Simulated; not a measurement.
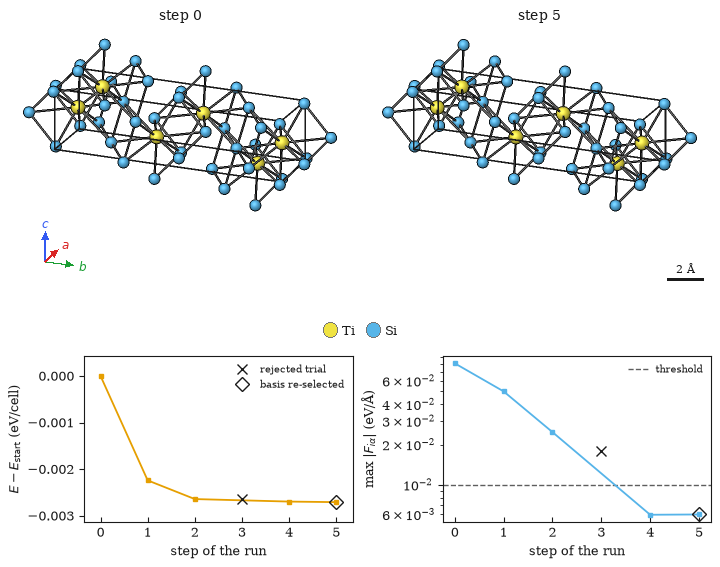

First and last geometry of a relaxation of crystalline TiSi2 (set up in Cmcm), with the history of the run. A ball-and-stick model of the conventional cell (2 times the calculation's cell), seen from a free direction. Lengths and directions refer to the drawn axes.

Case: volume × 1.03, shape and atoms relaxed.

Level of theory: DFT PBE, scalar-relativistic, plane waves, PAW. Set-up: plane-wave cutoff 420 eV; k-point mesh 10 × 10 × 10; occupations gaussian; smearing width 0.1 eV; no spin polarisation; cell relaxed at fixed volume; force threshold 0.01 eV/Å; at most 30 steps.

Q: Did the run converge, and what did it change?

A: It converged. The energy falls by 2.7 meV per cell of the calculation in 3 accepted moves (5 points after the start). The largest force component goes from 0.081 to 0.006 eV/Å. The pressure goes from −3.82 to −3.50 GPa. The line search rejected the trial step at point 3 of the run, counted from 0. The SCF was repeated once at an unchanged geometry on a basis and grid sized afresh for the cell, which shifted the energy by less than 0.05 meV per cell of the calculation at most. The largest moves relative to the cell, 0.010 Å, are those of Ti and Si atoms. Largest moves by element: Si 0.010 Å, Ti 0.009 Å. The drawn cell changes at constant volume: a 3.583 → 3.576 Å (−0.2 %), b 13.695 → 13.762 Å (+0.5 %), c 3.615 → 3.604 Å (−0.3 %). Near-neighbour distances that change, for instance: Si–Si 2.427 → 2.416 Å, Si–Si 2.545 → 2.538 Å, Si–Ti 2.855 → 2.861 Å. The space group stays Cmcm (No. 63). The run took 2.5 min on 1 thread of Arm Neoverse V1 (shared host), peak memory 0.63 GiB.

```
step  E − E(0), meV/atom  largest force component, eV/Å  pressure, GPa                      note
   0                0.00                         0.0810          -3.82                          
   1               -0.37                         0.0500          -3.47                          
   2               -0.44                         0.0248          -3.52                          
   3               -0.44                         0.0178          -3.50                  rejected
   4               -0.45                         0.0060          -3.50                          
   5               -0.45                         0.0060          -3.50  same geometry, new basis
```
